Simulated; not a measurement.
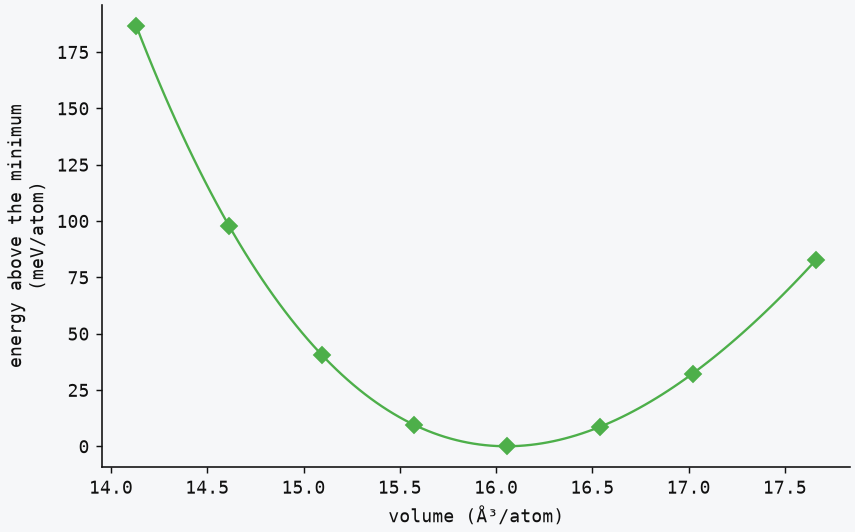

The plot gives the computed energy above the minimum against volume.

How it was computed, with an electronic-structure code: third-order Birch-Murnaghan fit to density functional energies at scaled volumes of the given relaxed cell, shape and atoms relaxed at each volume (as far as symmetry leaves them free); energies count from the fitted minimum; plane waves with PAW datasets, Γ-centred k mesh. Level: PBE, no spin polarisation.

**For which of these solids was it computed?**
A. ScPt₃, Pm-3m (No. 221)
B. InHg, R-3m (No. 166)
C. TiS, P-6m2 (No. 187)

A, ScPt₃: energy above the minimum from 0.0 meV/atom to 186.6 meV/atom, V0 16.05 Å³/atom, B0 200 GPa. The others give: TiS, energy above the minimum from 0.0 meV/atom to 115.9 meV/atom, V0 14.89 Å³/atom, B0 139 GPa; InHg, energy above the minimum from −0.2 meV/atom to 40.7 meV/atom, V0 27.37 Å³/atom, B0 25.4 GPa.

For ScPt₃, limits of the calculation: no spin polarisation, a magnetic state may lie lower.

Time and hardware: 24 of the runs behind this (inputs of 2 to 4 atoms) took 5.4 s to 4.1 min of wall time each (median 38 s), on one thread of Arm Neoverse V1. The hosts were shared, and the program was a development build.
